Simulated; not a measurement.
## Run report: MgO, geometry relaxation (part 1 of 2)

MgO (P6₃mc, 4 atoms in the cell), computed with DFT PBE, scalar-relativistic, plane waves, PAW, no spin polarisation.

The structure derives from a Materials Project entry.

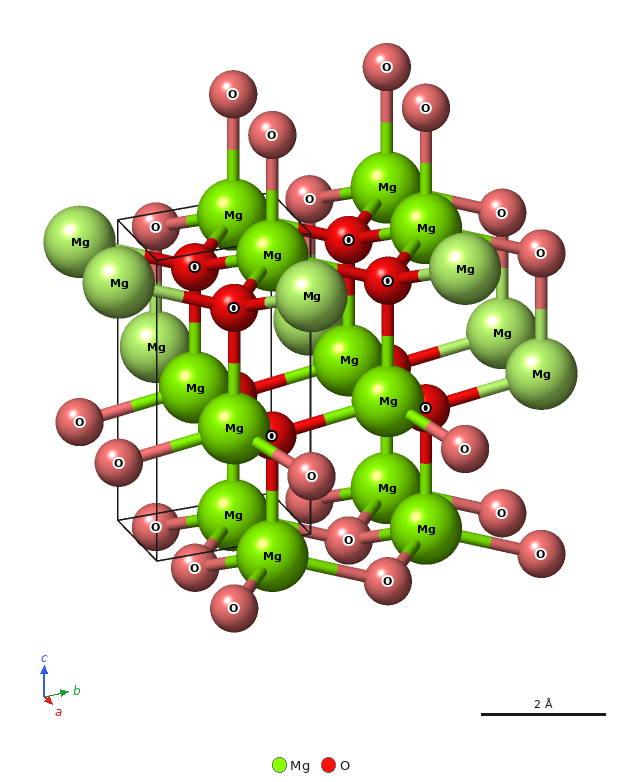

The starting structure (ball-and-stick view of the cell of the calculation, repeated 2 × 2 × 1, seen slightly off an axis; neighbours outside the cell are drawn fainter).

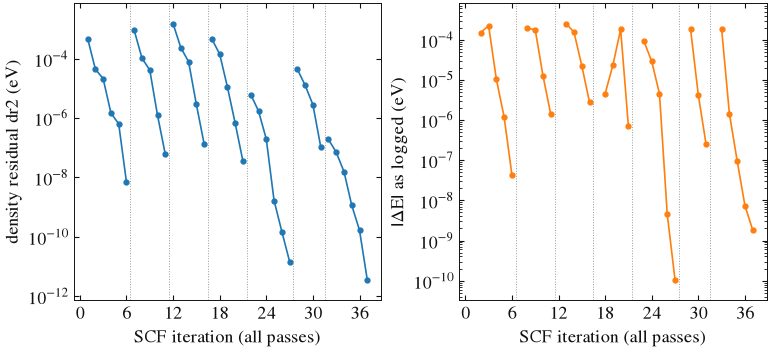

Convergence of the self-consistent field: density residual dr2 and size of the energy change against the SCF iteration. The dotted lines part the SCF passes of the relaxation: geometry steps, rejected trials and re-solves on a re-selected basis. The 7 passes take 4 to 6 iterations each, 37 in all.

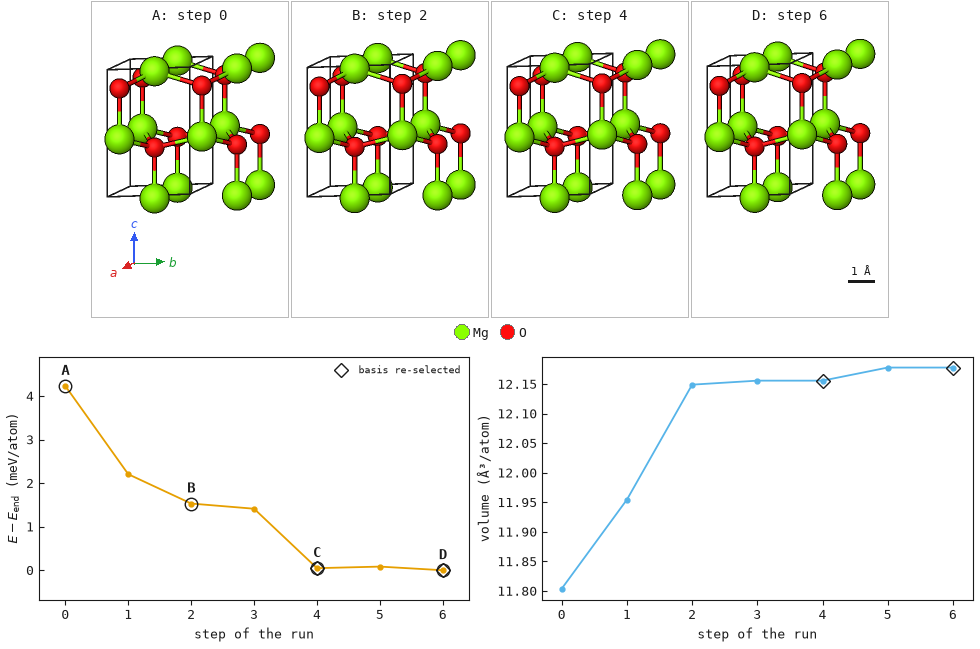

Frames of the relaxation (ball-and-stick view of the cell of the calculation, repeated 2 × 2 × 1, seen slightly off an axis) above the curves, on which the letters mark them (the first geometry is step 0 here and step 1 in the log).

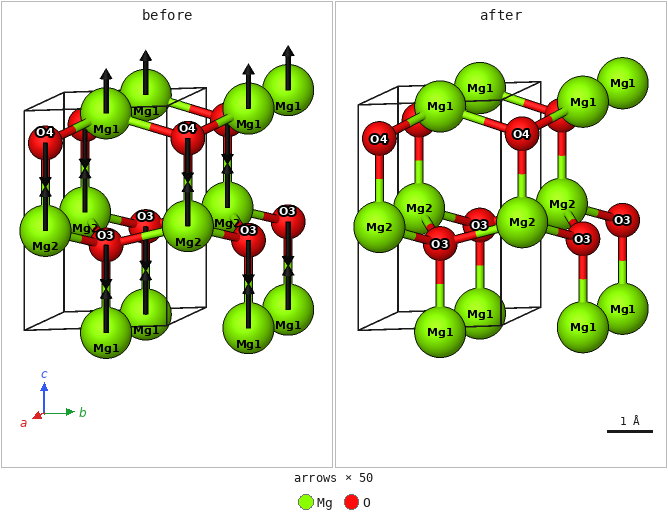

Before (left) and after (right) the relaxation, at one scale (ball-and-stick view of the cell of the calculation, repeated 2 × 2 × 1, seen slightly off an axis). The black arrows give the displacements (without the part carried along by the change of the cell), magnified 50 times. The largest moves relative to the cell, 0.021 Å, are those of Mg1, Mg2, O3 and O4. Largest moves by element: Mg 0.021 Å, O 0.021 Å. The volume changes by +3.2 %, with a = b 3.308 → 3.315 Å (+0.2 %), c 4.983 → 5.118 Å (+2.7 %). Distances before and after: Mg1–O4 1.973 → 1.992 Å, Mg1–O3 1.995 → 2.008 Å. The space group stays P6_3mc (No. 186). Over 4 geometry steps the energy falls by 4.1 meV per atom. Largest force component: 0.0076 eV/Å at the start, 0.0048 eV/Å at the end. The pressure goes from 3.35 to 0.03 GPa. 1 further SCF at an unchanged geometry re-selected the plane-wave basis for the new cell. The energy change given includes the shifts at the re-selections in mid-walk, which come without any move. A last SCF at the same geometry on a re-selected plane-wave basis shifts the energy by −0.1 meV per atom. (Atoms are counted from 1 in the order of the input.)

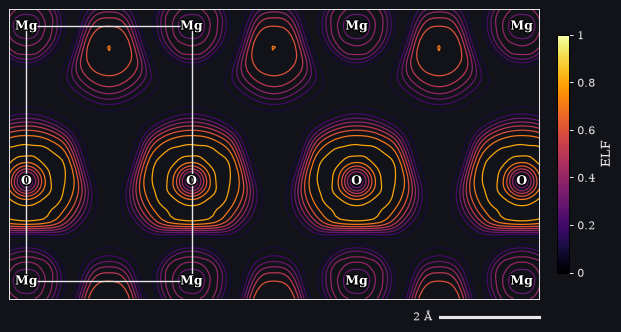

Electron localisation function on the (010) plane of the conventional cell. Atoms in the plane: Mg and O. Mg–O (2.01 Å): the ELF is about 0.35 at the midpoint. Core electrons are frozen (PAW), so the fields are smoothed inside the atomic spheres.

These pictures come from the run below.

## Input file
```yaml
crystal:
  lattice:
    - [3.3077869865, 0.0, 0.0]
    - [-1.6538934933, 2.8646275606, 0.0]
    - [0.0, 0.0, 4.98288167]
  atoms:
    - { symbol: Mg, position: [0.33333333, 0.66666667, 0.00215974] }
    - { symbol: Mg, position: [0.66666667, 0.33333333, 0.50215974] }
    - { symbol: O, position: [0.33333333, 0.66666667, 0.40244026] }
    - { symbol: O, position: [0.66666667, 0.33333333, 0.90244026] }
basis:
  ecutwfc: 420
kpoints:
  mp_grid: { grid: [12, 12, 6] }
hamiltonian:
  xc: pbe
scf:
  occupations: { method: gaussian, width: 0.02 }
output:
  forces: true
  stress: true
  eigenvalues: true
  write_density: true
  write_potential: true
  elf: true
  volumetric_format: npy
relax:
  adjacent_minimum: "off"
  f_tol: 0.005
  max_steps: 80
  cell: { stress_tol: 0.05 }
```

Run as:
```bash
dft run input.yaml --threads 4 --pin off --max-ram 11264MiB --backend cpu --events-out ev --progress --plain --runs-dir out
```

## The program's output
```
Engine: dft, aarch64-unknown-linux-gnu
Pseudopotentials: kind: paw
Pseudopotential: Mg, paw, valence charge 10, recommended cutoff 420 eV (normal), Mg.paw
Pseudopotential: O, paw, valence charge 6, recommended cutoff 420 eV (normal), O.paw
Functional definition: PBE
  parameter kappa = 0.804
  parameter beta = 0.06672455060314922
  exchange = pbe_x(kappa = kappa, mu = beta*pi^2/3)
  correlation = pbe_c(beta = beta)
Crystal: 4 atoms, lattice volume = 47.216 Å³
Basis set: ecut = 420 eV, 929 PW (Γ), exchange–correlation on 48×48×72 points (8 copies of the dense FFT grid, shifted against one another)
Bands: 20, of which v1, the nominal top of the filled ones, is band 16 counted from 1 (15 counted from 0)
Symmetry: 12 space group operations
Space group: P63mc (ITA 186), of the structure as read, at distance tolerance 3.6e-5 Å
k-points: 76 of 864 (time reversal used)
Non-local potential: Mg, projectors of the file, l = 0: 3, l = 1: 2, l = 2: 1
Non-local potential: O, projectors of the file, l = 0: 2, l = 1: 2, l = 2: 1
PAW form: soft (Blöchl's): semilocal exchange-correlation on the pseudo side does not see the compensation charge
PAW one-centre angular grid: Mg, 110 points (default); XC on 64 Gauss nodes
PAW one-centre angular grid: O, 110 points (default); XC on 64 Gauss nodes
Initial density: superposition of atomic densities (neutral atoms: chi_scale 0, normalization atom), corrected by the library's trained network
Initial wavefunctions: pseudopotential atomic-orbital guess
Functional: x = pbe(κ = 0.804, μ = 0.2195149727645171), c = pbe(β = 0.06672455060314922)
SCF iter   1: F=—  HF=-4987.991373 eV  |F-HF|=—  |Δ(HF+E_count)|=         —  Δρ=1.19e-3  dr2=4.80e-4  ethr=1.77e-3  ⟨swp⟩=6.1  Hψ=7167  notcnv=0
preconditioner: auto → Resta (q_TF=auto, 2.557 Å⁻¹)  ε∞=3.3  [insulator: Δε(μ)=3.472 eV  Ē_g=14.173 eV  σ=0.020 eV  W_gap=1.00  n_scr=22 (ndim 8)  ℏωp=21.6 eV  f_vac=0.033  D(μ)=0.00/eV (n_scr^D=0)  ε∞_Penn≈3.3]
SCF iter   2: F=—  HF=-4987.991223 eV  |F-HF|=—  |Δ(HF+E_count)|=   1.51e-4  Δρ=4.55e-4  dr2=4.46e-5  ethr=1.50e-6  ⟨swp⟩=2.2  Hψ=3545  notcnv=0
SCF iter   3: F=—  HF=-4987.990999 eV  |F-HF|=—  |Δ(HF+E_count)|=   2.24e-4  Δρ=2.56e-4  dr2=2.12e-5  ethr=1.39e-7  ⟨swp⟩=2.1  Hψ=2569  notcnv=0
SCF iter   4: F=—  HF=-4987.991009 eV  |F-HF|=—  |Δ(HF+E_count)|=   1.04e-5  Δρ=6.92e-5  dr2=1.48e-6  ethr=6.63e-8  ⟨swp⟩=2.0  Hψ=2748  notcnv=0
SCF iter   5: F=—  HF=-4987.991010 eV  |F-HF|=—  |Δ(HF+E_count)|=   1.19e-6  Δρ=3.99e-5  dr2=6.40e-7  ethr=4.63e-9  ⟨swp⟩=2.0  Hψ=2736  notcnv=0
SCF iter   6: F=-4987.991010 eV  HF=-4987.991010 eV  |F-HF|=5.41e-9  |Δ(HF+E_count)|=   4.37e-8  Δρ=4.84e-6  dr2=6.92e-9  ethr=3.13e-10  ⟨swp⟩=6.6  Hψ=9406  notcnv=0
SCF 1 converged in 6 iterations: F = -4987.991010 eV  dr2 = 6.92e-9
  greatest PAW one-centre occupation: 1.000 electrons in one spin orbital (limit 2), on the Mg atom at site 1 (counted from 0), in its partial waves of l = 0
relax step   1: F+E_penalty+E_count = -4987.99101046 eV  Δ(F+E_penalty+E_count) = +0.000e0 eV  max|allowed force component| = 7.643e-3 eV/Å  Δτ_max = 0.0000 Å  P = +3.346 GPa  Ω = 47.216 Å³  (6 SCF iters, dr2 threshold 1.00e-7 eV, accepted)
Crystal: 4 atoms, lattice volume = 47.818 Å³
Initial density: handed on by an earlier stage of this run
Initial wavefunctions: those handed on with the density
iter 1 solved again at ethr=2.85e-6 eV; its pass at ethr=3.10e-3 eV (dr2=9.12e-4 eV) is discarded
SCF iter   1: F=—  HF=-4987.999470 eV  |F-HF|=—  |Δ(HF+E_count)|=         —  Δρ=1.47e-3  dr2=9.01e-4  ethr=2.85e-6  ⟨swp⟩=1.2  Hψ=8125  notcnv=0
preconditioner: auto → Resta (q_TF=auto, 2.552 Å⁻¹)  ε∞=3.3  [insulator: Δε(μ)=3.420 eV  Ē_g=14.076 eV  σ=0.020 eV  W_gap=1.00  n_scr=22 (ndim 8)  ℏωp=21.5 eV  f_vac=0.040  D(μ)=0.00/eV (n_scr^D=0)  ε∞_Penn≈3.3]
SCF iter   2: F=—  HF=-4987.999276 eV  |F-HF|=—  |Δ(HF+E_count)|=   1.93e-4  Δρ=5.38e-4  dr2=1.04e-4  ethr=2.81e-6  ⟨swp⟩=2.0  Hψ=2059  notcnv=0
SCF iter   3: F=—  HF=-4987.999098 eV  |F-HF|=—  |Δ(HF+E_count)|=   1.78e-4  Δρ=2.84e-4  dr2=4.17e-5  ethr=3.24e-7  ⟨swp⟩=1.8  Hψ=2006  notcnv=0
SCF iter   4: F=—  HF=-4987.999111 eV  |F-HF|=—  |Δ(HF+E_count)|=   1.28e-5  Δρ=4.75e-5  dr2=1.23e-6  ethr=1.30e-7  ⟨swp⟩=2.1  Hψ=2044  notcnv=0
SCF iter   5: F=-4987.999112 eV  HF=-4987.999112 eV  |F-HF|=1.19e-7  |Δ(HF+E_count)|=   1.39e-6  Δρ=1.17e-5  dr2=5.97e-8  ethr=1.25e-9  ⟨swp⟩=9.2  Hψ=11294  notcnv=0
SCF 2 converged in 5 iterations: F = -4987.999112 eV  dr2 = 5.97e-8
  Residual-converged pass: ⟨swp⟩=1.0  Hψ=1824  notcnv=0  max |occ|·‖R‖ = 7.0e-9 eV (tolerance 1.0e-8 eV)  dr2=5.97e-8  dr2_onsite=1.49e-9  max |Δocc| = 0.0e0
relax step   2: F+E_penalty+E_count = -4987.99911211 eV  Δ(F+E_penalty+E_count) = -8.102e-3 eV  max|allowed force component| = 2.451e-2 eV/Å  Δτ_max = 0.0030 Å  P = +1.768 GPa  Ω = 47.818 Å³  energy of the carried Pulay correction = -1.815e-3 eV  (5 SCF iters, dr2 threshold 4.00e-7 eV, accepted)
Crystal: 4 atoms, lattice volume = 48.596 Å³
Basis set: ecut = 420 eV, 953 PW (Γ), exchange–correlation on 48×48×72 points (8 copies of the dense FFT grid, shifted against one another)
iter 1 solved again at ethr=4.82e-6 eV; its pass at ethr=3.10e-3 eV (dr2=1.54e-3 eV) is discarded
SCF iter   1: F=—  HF=-4988.002184 eV  |F-HF|=—  |Δ(HF+E_count)|=         —  Δρ=2.05e-3  dr2=1.52e-3  ethr=4.82e-6  ⟨swp⟩=2.0  Hψ=9282  notcnv=0
preconditioner: auto → Resta (q_TF=auto, 2.545 Å⁻¹)  ε∞=3.3  [insulator: Δε(μ)=3.366 eV  Ē_g=13.953 eV  σ=0.020 eV  W_gap=1.00  n_scr=22 (ndim 8)  ℏωp=21.3 eV  f_vac=0.042  D(μ)=0.00/eV (n_scr^D=0)  ε∞_Penn≈3.3]
SCF iter   2: F=—  HF=-4988.001933 eV  |F-HF|=—  |Δ(HF+E_count)|=   2.51e-4  Δρ=8.78e-4  dr2=2.35e-4  ethr=4.76e-6  ⟨swp⟩=2.0  Hψ=2245  notcnv=0
SCF iter   3: F=—  HF=-4988.001780 eV  |F-HF|=—  |Δ(HF+E_count)|=   1.53e-4  Δρ=4.17e-4  dr2=7.92e-5  ethr=7.34e-7  ⟨swp⟩=1.9  Hψ=1904  notcnv=0
SCF iter   4: F=—  HF=-4988.001803 eV  |F-HF|=—  |Δ(HF+E_count)|=   2.24e-5  Δρ=7.58e-5  dr2=2.87e-6  ethr=2.48e-7  ⟨swp⟩=2.0  Hψ=1988  notcnv=0
SCF iter   5: F=-4988.001805 eV  HF=-4988.001805 eV  |F-HF|=2.04e-7  |Δ(HF+E_count)|=   2.74e-6  Δρ=1.64e-5  dr2=1.34e-7  ethr=1.25e-9  ⟨swp⟩=10.8  Hψ=13260  notcnv=0
SCF 3 converged in 5 iterations: F = -4988.001805 eV  dr2 = 1.34e-7
  Residual-converged pass: ⟨swp⟩=1.0  Hψ=1826  notcnv=0  max |occ|·‖R‖ = 7.0e-9 eV (tolerance 1.0e-8 eV)  dr2=1.34e-7  dr2_onsite=4.37e-9  max |Δocc| = 0.0e0
relax step   3: F+E_penalty+E_count = -4988.00180545 eV  Δ(F+E_penalty+E_count) = -2.693e-3 eV  max|allowed force component| = 3.172e-2 eV/Å  Δτ_max = 0.0069 Å  P = -0.088 GPa  Ω = 48.596 Å³  energy of the carried Pulay correction = -4.125e-3 eV  (5 SCF iters, dr2 threshold 4.00e-7 eV, accepted)
Crystal: 4 atoms, lattice volume = 48.623 Å³
iter 1 solved again at ethr=1.62e-6 eV; its pass at ethr=3.10e-3 eV (dr2=5.18e-4 eV) is discarded
SCF iter   1: F=—  HF=-4988.002435 eV  |F-HF|=—  |Δ(HF+E_count)|=         —  Δρ=1.44e-3  dr2=4.56e-4  ethr=1.62e-6  ⟨swp⟩=2.0  Hψ=8405  notcnv=0
preconditioner: auto → Resta (q_TF=auto, 2.545 Å⁻¹)  ε∞=3.3  [insulator: Δε(μ)=3.409 eV  Ē_g=13.952 eV  σ=0.020 eV  W_gap=1.00  n_scr=22 (ndim 8)  ℏωp=21.3 eV  f_vac=0.036  D(μ)=0.00/eV (n_scr^D=0)  ε∞_Penn≈3.3]
SCF iter   2: F=—  HF=-4988.002439 eV  |F-HF|=—  |Δ(HF+E_count)|=   4.50e-6  Δρ=7.84e-4  dr2=1.44e-4  ethr=1.43e-6  ⟨swp⟩=1.0  Hψ=1520  notcnv=0
SCF iter   3: F=—  HF=-4988.002463 eV  |F-HF|=—  |Δ(HF+E_count)|=   2.33e-5  Δρ=1.75e-4  dr2=1.10e-5  ethr=4.51e-7  ⟨swp⟩=2.0  Hψ=2444  notcnv=0
SCF iter   4: F=—  HF=-4988.002282 eV  |F-HF|=—  |Δ(HF+E_count)|=   1.81e-4  Δρ=4.60e-5  dr2=6.60e-7  ethr=3.44e-8  ⟨swp⟩=2.0  Hψ=2321  notcnv=0
SCF iter   5: F=-4988.002282 eV  HF=-4988.002282 eV  |F-HF|=3.29e-8  |Δ(HF+E_count)|=   6.93e-7  Δρ=9.75e-6  dr2=3.45e-8  ethr=1.97e-10  ⟨swp⟩=6.2  Hψ=9705  notcnv=0
SCF 4 converged in 5 iterations: F = -4988.002282 eV  dr2 = 3.45e-8
```

Cost: a run of the PBE cell relaxation behind this (4 atoms in its input) needed 15 s of wall time on 4 threads of Intel Xeon Platinum 8259CL (Skylake/Cascade Lake), with a peak memory of 0.47 GiB. The host was shared with other jobs. The program was a development build.
